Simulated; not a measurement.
## SiO2: a changed input and its effect

System: SiO2 (12 atoms in the cell).
Method of run 1: Kohn-Sham DFT of a periodic cell, PBE, built-in PAW, no spin polarisation.

The structure derives from a Materials Project entry. Text and figures count atoms from 1; the logs count them from 0 in places.

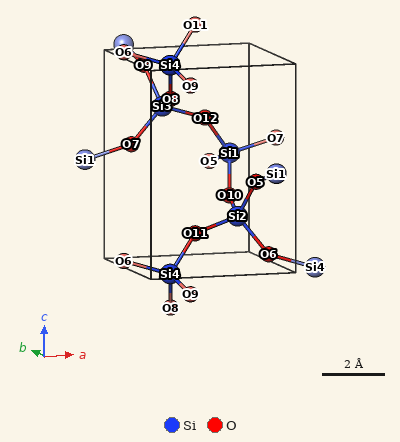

Figure 1. The structure as given in the input (ball-and-stick view of the cell of the calculation, seen slightly off an axis; neighbours outside the cell are drawn fainter; atoms are numbered from 1 in the order of the input).

## Input, run 1
```yaml
crystal:
  lattice:
    - [4.97558882, 0.0, 0.0]
    - [0.0, 4.97558882, 0.0]
    - [0.0, 0.0, 6.90088944]
  atoms:
    - { symbol: Si, position: [0.80324656, 0.80324656, 0.5] }
    - { symbol: Si, position: [0.69675344, 0.30324656, 0.25] }
    - { symbol: Si, position: [0.30324656, 0.69675344, 0.75] }
    - { symbol: Si, position: [0.19675344, 0.19675344, 0.0] }
    - { symbol: O, position: [0.76175763, 0.11038707, 0.43204156] }
    - { symbol: O, position: [0.88961293, 0.23824237, 0.06795844] }
    - { symbol: O, position: [0.11038707, 0.76175763, 0.56795844] }
    - { symbol: O, position: [0.26175763, 0.38961293, 0.81795844] }
    - { symbol: O, position: [0.23824237, 0.88961293, 0.93204156] }
    - { symbol: O, position: [0.73824237, 0.61038707, 0.31795844] }
    - { symbol: O, position: [0.38961293, 0.26175763, 0.18204156] }
    - { symbol: O, position: [0.61038707, 0.73824237, 0.68204156] }
hamiltonian:
  xc: pbe
  pseudopotentials: { kind: paw }
kpoints:
  mp_grid: { grid: [6, 6, 4] }
scf:
  occupations: { method: fermi_dirac, width: 0.05 }
output:
  forces: true
  stress: true
  eigenvalues: true
```

Command:
```bash
dft run input.yaml --threads 4 --pin off --max-ram 11264MiB --backend cpu --events-out ev --progress --plain --runs-dir out
```

Hardware: 4 threads of Arm Neoverse V2, 24 GiB of memory available, shared host.

## Output, shortened to warnings, some set-up lines, iterations and results (run 1)
```
Basis set: ecut = 420 eV, 3355 PW (Γ), exchange–correlation on 72×72×96 points (8 copies of the dense FFT grid, shifted against one another)
Symmetry: 8 space group operations
k-points: 30 of 144 (time reversal used)
Initial density: superposition of atomic densities (neutral atoms: chi_scale 0, normalization atom), corrected by the library's trained network
[...]
SCF iter   1: F=—  HF=-7096.285538 eV  |F-HF|=—  |Δ(HF+E_count)|=         —  Δρ=1.04e-3  dr2=5.16e-4  ethr=1.77e-3  ⟨swp⟩=6.9  Hψ=6878  notcnv=0  defer=54
SCF iter   2: F=—  HF=-7096.288629 eV  |F-HF|=—  |Δ(HF+E_count)|=   3.09e-3  Δρ=5.39e-4  dr2=1.41e-4  ethr=8.07e-7  ⟨swp⟩=2.5  Hψ=2587  notcnv=0  defer=71
SCF iter   3: F=—  HF=-7096.289539 eV  |F-HF|=—  |Δ(HF+E_count)|=   9.10e-4  Δρ=1.97e-4  dr2=3.81e-5  ethr=2.21e-7  ⟨swp⟩=2.0  Hψ=2120  notcnv=0  defer=14
SCF iter   4: F=—  HF=-7096.289918 eV  |F-HF|=—  |Δ(HF+E_count)|=   3.79e-4  Δρ=3.96e-5  dr2=1.50e-6  ethr=5.95e-8  ⟨swp⟩=2.0  Hψ=1880  notcnv=0  defer=14
SCF iter   5: F=—  HF=-7096.289920 eV  |F-HF|=—  |Δ(HF+E_count)|=   2.18e-6  Δρ=1.59e-5  dr2=2.96e-7  ethr=2.34e-9  ⟨swp⟩=3.0  Hψ=2288  notcnv=0  defer=14
SCF iter   6: F=-7096.289921 eV  HF=-7096.289921 eV  |F-HF|=1.04e-8  |Δ(HF+E_count)|=   6.23e-7  Δρ=1.87e-6  dr2=5.36e-9  ethr=1.56e-10  ⟨swp⟩=9.7  Hψ=5743  notcnv=0
SCF 1 converged in 6 iterations: F = -7096.289921 eV  dr2 = 5.36e-9
SCF converged after 6 iterations
Free energy (F): -7096.289921 eV
Harris-Foulkes:  -7096.289921 eV  (|F-HF|=1.04e-8)
Internal energy: -7096.289921 eV  (E = F + TS)
E sigma→0 (E₀):  -7096.289921 eV
Fermi energy:    4.349364 eV
--- Per-component energies (eV) ---
  E_band       = -349.823814
  E_kinetic    = 1612.355088
  E_local      = -4465.115140  (includes V_loc(G=0)·N_el)
  E_nonlocal   = 481.518290
  E_hartree    = 1638.665669
  E_xc         = -817.568410
  E_vxc        = -948.980534  (∫ρ·V_xc dr)
  E_paw        = -3325.517600  (= ΣΔE_a)
  E_vpaw       = -306.954706  (= ΣTr[D̂ρ^β])
  E_aug_tail   = 0.020867  (compensation charges beyond the density's cutoff)
  E_ewald      = -2220.648685
  E_smearing   = -0.000000  (= −TS)
  E_closure    = 0.000000  (closes the sum)
  Σ components = -7096.289921   (vs F -7096.289921, Δ=0.00e0)
--- Forces (eV/Å), atoms counted from 1 ---
  atom   1  Si    -0.04298023    -0.04298023     0.00000000
  atom   2  Si     0.04298023    -0.04298023     0.00000000
  atom   3  Si    -0.04298023     0.04298023    -0.00000000
  atom   4  Si     0.04298023     0.04298023    -0.00000000
  atom   5  O      0.04243856     0.15789257     0.22446338
  atom   6  O     -0.15789257    -0.04243856    -0.22446338
  atom   7  O      0.15789257     0.04243856    -0.22446338
  atom   8  O      0.04243856    -0.15789257    -0.22446338
  atom   9  O     -0.04243856    -0.15789257     0.22446338
  atom  10  O     -0.04243856     0.15789257    -0.22446338
  atom  11  O     -0.15789257     0.04243856     0.22446338
  atom  12  O      0.15789257    -0.04243856     0.22446338
  max |Σ_I F_I| component: 2.08e-17 eV/Å
--- Stress (GPa, compression-positive) ---
        4.701335       0.000000       0.000000
        0.000000       4.701335       0.000000
        0.000000       0.000000       4.901988
  P = ⅓ Tr σ = 4.7682 GPa (47.682 kbar)
```

The input of run 2 differs as follows (lines with − go, lines with + come):
```diff
-    - { symbol: Si, position: [0.80324656, 0.80324656, 0.5] }
-    - { symbol: Si, position: [0.69675344, 0.30324656, 0.25] }
-    - { symbol: Si, position: [0.30324656, 0.69675344, 0.75] }
-    - { symbol: Si, position: [0.19675344, 0.19675344, 0.0] }
-    - { symbol: O, position: [0.76175763, 0.11038707, 0.43204156] }
-    - { symbol: O, position: [0.88961293, 0.23824237, 0.06795844] }
-    - { symbol: O, position: [0.11038707, 0.76175763, 0.56795844] }
-    - { symbol: O, position: [0.26175763, 0.38961293, 0.81795844] }
-    - { symbol: O, position: [0.23824237, 0.88961293, 0.93204156] }
-    - { symbol: O, position: [0.73824237, 0.61038707, 0.31795844] }
-    - { symbol: O, position: [0.38961293, 0.26175763, 0.18204156] }
-    - { symbol: O, position: [0.61038707, 0.73824237, 0.68204156] }
+    - { symbol: Si, position: [0.810741, 0.809344, 0.501137] }
+    - { symbol: Si, position: [0.688542, 0.304394, 0.250563] }
+    - { symbol: Si, position: [0.301611, 0.697544, 0.750484] }
+    - { symbol: Si, position: [0.19515, 0.195719, 0.003576] }
+    - { symbol: O, position: [0.769545, 0.110021, 0.433182] }
+    - { symbol: O, position: [0.882097, 0.236728, 0.066023] }
+    - { symbol: O, position: [0.119568, 0.765227, 0.565136] }
+    - { symbol: O, position: [0.265312, 0.374243, 0.816063] }
+    - { symbol: O, position: [0.235727, 0.881685, 0.931039] }
+    - { symbol: O, position: [0.728465, 0.619699, 0.325051] }
+    - { symbol: O, position: [0.39488, 0.258004, 0.183141] }
+    - { symbol: O, position: [0.619463, 0.743686, 0.679621] }
```

Predict how the results change.

With the same functional and potentials, run 2 lies 27.8 meV per atom higher. The gap on the mesh goes from 5.73 to 5.61 eV. The pressure goes from 4.77 to 3.65 GPa. The largest force goes from 0.278 to 3.398 eV/Å. The SCF takes 7 iterations against 6. The irreducible k-points go from 30 to 76. On the same kind of shared host run 2 took about 2.9 times as long.

## Output, shortened to warnings, some set-up lines, iterations and results (run 2)
```
Basis set: ecut = 420 eV, 3355 PW (Γ), exchange–correlation on 72×72×96 points (8 copies of the dense FFT grid, shifted against one another)
Symmetry: 1 space group operations
k-points: 76 of 144 (time reversal used)
Initial density: superposition of atomic densities (neutral atoms: chi_scale 0, normalization atom), corrected by the library's trained network
[...]
SCF iter   1: F=—  HF=-7095.952619 eV  |F-HF|=—  |Δ(HF+E_count)|=         —  Δρ=1.12e-3  dr2=7.27e-4  ethr=1.77e-3  ⟨swp⟩=6.7  Hψ=17575  notcnv=0  defer=136
SCF iter   2: F=—  HF=-7095.955663 eV  |F-HF|=—  |Δ(HF+E_count)|=   3.04e-3  Δρ=5.81e-4  dr2=2.00e-4  ethr=1.14e-6  ⟨swp⟩=2.2  Hψ=6355  notcnv=0  defer=201
SCF iter   3: F=—  HF=-7095.956594 eV  |F-HF|=—  |Δ(HF+E_count)|=   9.32e-4  Δρ=2.34e-4  dr2=5.79e-5  ethr=3.13e-7  ⟨swp⟩=2.0  Hψ=5382  notcnv=0  defer=42
SCF iter   4: F=—  HF=-7095.956789 eV  |F-HF|=—  |Δ(HF+E_count)|=   1.95e-4  Δρ=4.51e-5  dr2=2.54e-6  ethr=9.04e-8  ⟨swp⟩=2.0  Hψ=4779  notcnv=0  defer=42
SCF iter   5: F=—  HF=-7095.956792 eV  |F-HF|=—  |Δ(HF+E_count)|=   2.80e-6  Δρ=1.54e-5  dr2=3.71e-7  ethr=3.97e-9  ⟨swp⟩=2.4  Hψ=5354  notcnv=0  defer=42
SCF iter   6: F=—  HF=-7095.956793 eV  |F-HF|=—  |Δ(HF+E_count)|=   6.56e-7  Δρ=8.92e-6  dr2=1.02e-7  ethr=1.56e-10  ⟨swp⟩=10.5  Hψ=15566  notcnv=0
SCF iter   7: F=-7095.956793 eV  HF=-7095.956793 eV  |F-HF|=3.55e-9  |Δ(HF+E_count)|=   1.08e-8  Δρ=2.46e-6  dr2=8.30e-9  ethr=1.56e-10  ⟨swp⟩=4.5  Hψ=10332  notcnv=0
SCF 1 converged in 7 iterations: F = -7095.956793 eV  dr2 = 8.30e-9
SCF converged after 7 iterations
Free energy (F): -7095.956793 eV
Harris-Foulkes:  -7095.956793 eV  (|F-HF|=3.55e-9)
Internal energy: -7095.956793 eV  (E = F + TS)
E sigma→0 (E₀):  -7095.956793 eV
Fermi energy:    4.336622 eV
--- Per-component energies (eV) ---
  E_band       = -347.644762
  E_kinetic    = 1610.077893
  E_local      = -4436.975724  (includes V_loc(G=0)·N_el)
  E_nonlocal   = 481.054774
  E_hartree    = 1626.445926
  E_xc         = -816.969009
  E_vxc        = -948.201862  (∫ρ·V_xc dr)
  E_paw        = -3325.109485  (= ΣΔE_a)
  E_vpaw       = -306.510987  (= ΣTr[D̂ρ^β])
  E_aug_tail   = 0.020738  (compensation charges beyond the density's cutoff)
  E_ewald      = -2234.501905
  E_smearing   = -0.000000  (= −TS)
  E_closure    = -0.000000  (closes the sum)
  Σ components = -7095.956793   (vs F -7095.956793, Δ=0.00e0)
--- Forces (eV/Å), atoms counted from 1 ---
  atom   1  Si     0.00710661    -0.56738262     0.27292237
  atom   2  Si     2.88195399     0.99803258     1.49911677
  atom   3  Si     1.81824766    -1.60067353    -0.70717763
  atom   4  Si    -0.42320944    -0.82956107    -0.54416974
  atom   5  O     -0.21724571     1.87388857    -0.72090125
  atom   6  O      0.46985643     0.11610223     0.08362664
  atom   7  O      0.06288971    -0.08843239    -0.33074054
  atom   8  O      0.25801314     1.71099270    -0.69235650
  atom   9  O     -0.36883439     1.11708967     1.52897598
  atom  10  O     -0.22212454    -1.94182339    -1.70371199
  atom  11  O     -2.53939506    -0.30214920    -0.44621417
  atom  12  O     -1.72727967    -0.48607564     1.76061054
  max |Σ_I F_I| component: 2.13e-5 eV/Å
--- Stress (GPa, compression-positive) ---
        4.386540      -0.070101       1.491701
       -0.070101       0.608386       0.388362
        1.491702       0.388361       5.969214
  P = ⅓ Tr σ = 3.6547 GPa (36.547 kbar)
```

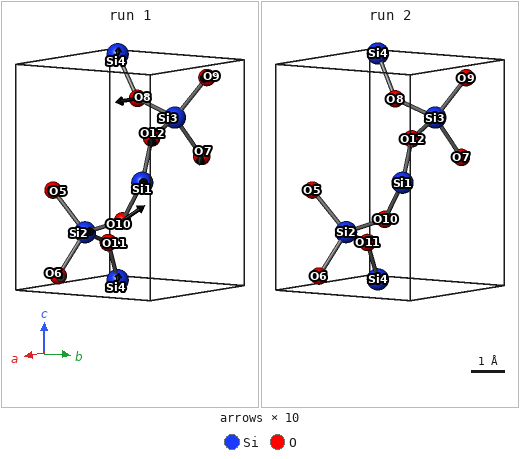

Figure 2. The two input geometries at one scale (ball-and-stick view of the cell of the calculation, seen at an oblique angle). The black arrows on the first give the shifts of the atoms relative to the cell, with their mean removed, magnified 10 times. The largest move is that of O10, 0.085 Å. Largest moves by element: O 0.085 Å, Si 0.046 Å. (The mean shift of all atoms is removed.) The cell stays as it was. Among the contacts that change: Si3–O8 1.612 → 1.681 Å, Si2–O11 1.612 → 1.551 Å, Si3–O12 1.612 → 1.671 Å, Si2–O10 1.612 → 1.663 Å.

## The two runs side by side

```tsv
quantity	run 1	run 2
outcome	converged	converged
free energy per atom (eV)	−591.3575	−591.3297
gap on the mesh (eV)	5.73	5.61
pressure (GPa)	4.77	3.65
largest force (eV/Å)	0.278	3.398
SCF iterations	6	7
irreducible k-points	30	76
plane waves at Γ	3355	3355
wall time (shared host)	4 s	12 s
```
